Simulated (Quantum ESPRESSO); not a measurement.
## Energy of PrO2 along an even scaling of the cell

System: PrO2 (Fm-3m, 3 atoms in the cell).
Method: Kohn-Sham DFT of a periodic cell, rev-vdW-DF2, SSSP 1.3 efficiency PBE, spin-polarised (Quantum ESPRESSO 7.5).

The 7 runs differ only in the geometry, by an even scaling of the cell at fixed fractional positions. The structure derives from an entry of the Crystallography Open Database.

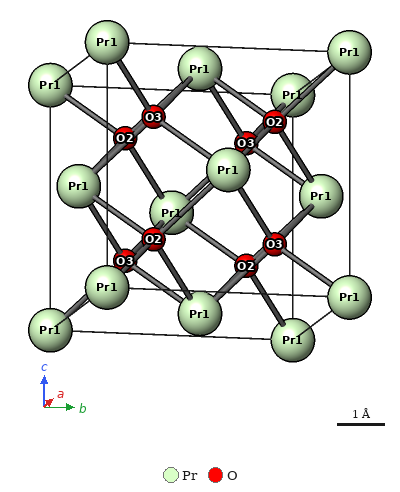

Figure 1. The structure of run 4 (ball-and-stick view of the cell 4 times as large as that of the calculation, set on its symmetry axes, seen at an oblique angle; atoms are numbered from 1 in the order of the input).

## Input of run 4
```
&CONTROL
  calculation = 'scf'
  prefix = 'pwscf'
  outdir = './tmp'
  pseudo_dir = './pseudo'
  tprnfor = .true.
  tstress = .true.
  disk_io = 'nowf'
/
&SYSTEM
  ibrav = 0
  nat = 3
  ntyp = 2
  ecutwfc = 55
  ecutrho = 440
  nbnd = 22
  input_dft = 'vdw-df2-b86r'
  occupations = 'smearing'
  smearing = 'fd'
  degauss = 0.00367493
  nspin = 2
  starting_magnetization(1) = 0.1538
  starting_magnetization(2) = 0
/
&ELECTRONS
  conv_thr = 6d-10
  electron_maxstep = 120
  mixing_beta = 0.3
/
ATOMIC_SPECIES
Pr   140.9077 Pr.paw.z_13.atompaw.wentzcovitch.v1.2.upf
O     15.9990 O.pbe-n-kjpaw_psl.0.1.UPF
CELL_PARAMETERS angstrom
   0.0000000000    2.6905000000    2.6905000000
   2.6905000000    0.0000000000    2.6905000000
   2.6905000000    2.6905000000    0.0000000000
ATOMIC_POSITIONS crystal
Pr     0.0000000000    0.0000000000    0.0000000000
O      0.7500000000    0.7500000000    0.7500000000
O      0.2500000000    0.2500000000    0.2500000000
K_POINTS automatic
6 6 6 0 0 0
```

Command:
```bash
OMP_NUM_THREADS=1 pw.x -in pw.in > pw.out
```

Lattice vectors (Å) and fractional positions of run 4:
```
   0.000000    2.690500    2.690500
   2.690500    0.000000    2.690500
   2.690500    2.690500    0.000000
Pr  0.000000  0.000000  0.000000
O   0.750000  0.750000  0.750000
O   0.250000  0.250000  0.250000
```

Run 3 differs from it as follows:
```diff
-   0.0000000000    2.6905000000    2.6905000000
-   2.6905000000    0.0000000000    2.6905000000
-   2.6905000000    2.6905000000    0.0000000000
+   0.0000000000    2.6724424089    2.6724424089
+   2.6724424089    0.0000000000    2.6724424089
+   2.6724424089    2.6724424089    0.0000000000
```

## Results, with one run withheld

| run | volume per atom (Å³) | free energy per atom, from the lowest run given (meV) | pressure (GPa) |
| --- | --- | --- | --- |
| 1 | 12.205 | 56.33 | 17.78 |
| 2 | 12.465 | 31.42 | 12.75 |
| 3 | 12.724 | ? | ? |
| 4 | 12.984 | 4.02 | 4.18 |
| 5 | 13.244 | 0.00 | 0.55 |
| 6 | 13.503 | 1.57 | −2.71 |
| 7 | 13.763 | 8.16 | −5.62 |

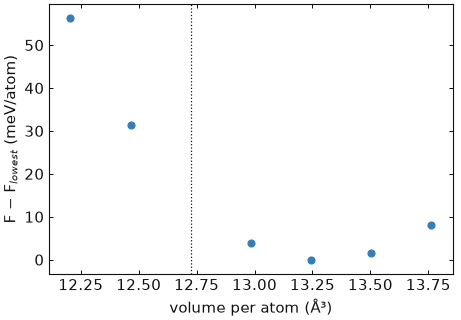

Figure 2. Free energy per atom of the runs given; the dotted line marks run 3.

Estimate the energy of run 3 from the others.

A cubic polynomial in V^(−2/3) (the Birch–Murnaghan form), fitted to the 6 runs given, misses them by at most 0.01 meV per atom. With x = V^(−2/3) − 0.18080 Å⁻², it reads F = 3.4087 + 2683.7 x + 5.13e+05 x² + 6.5469e+05 x³ (meV per atom). At run 3 it gives 14.29 meV per atom, and the run itself gives 14.23. The slope of the fit gives a pressure −dF/dV of 8.39 GPa there, and the run prints 8.23 GPa. The two needn't agree exactly: the fit is approximate, and the printed stress carries an error of its own. The fit has its minimum at 13.297 Å³ per atom, where V d²F/dV² gives 173 GPa: the bulk modulus at this level, since symmetry fixes the shape and the positions.

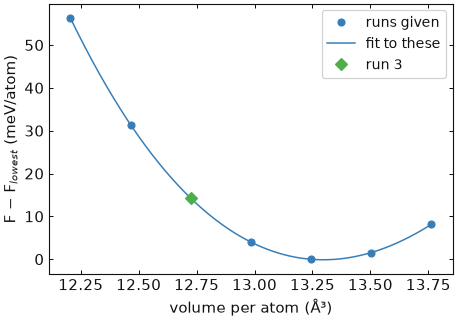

Figure 3. The fit and the withheld run.

## Some lines of the output (run 3)
```
[...]
     total energy              =    -589.18141126 Ry
     total energy              =    -589.18156474 Ry
     total energy              =    -589.18155264 Ry
     total energy              =    -589.18156762 Ry
     total energy              =    -589.18157320 Ry
     total energy              =    -589.18157368 Ry
     total energy              =    -589.18157482 Ry
     total energy              =    -589.18157489 Ry
     total energy              =    -589.18157494 Ry
     the Fermi energy is    12.5532 ev
!    total energy              =    -589.18157494 Ry
     The total energy is F=E-TS. E is the sum of the following terms:
     Computing stress (Cartesian axis) and pressure
          total   stress  (Ry/bohr**3)                   (kbar)     P=       82.32
```

Notes: Also noted for this run: potentials made for another functional. Points of doubt noted for this run: coarse mesh; potentials made for another functional.

Time and hardware: 7 timed runs behind this (rev-vdW-DF2 single point; inputs of 3 atoms) took 3 to 4 min of wall time each (median 3.4 min), on one thread of Arm Neoverse V1. The hosts were shared, so the times are rough.
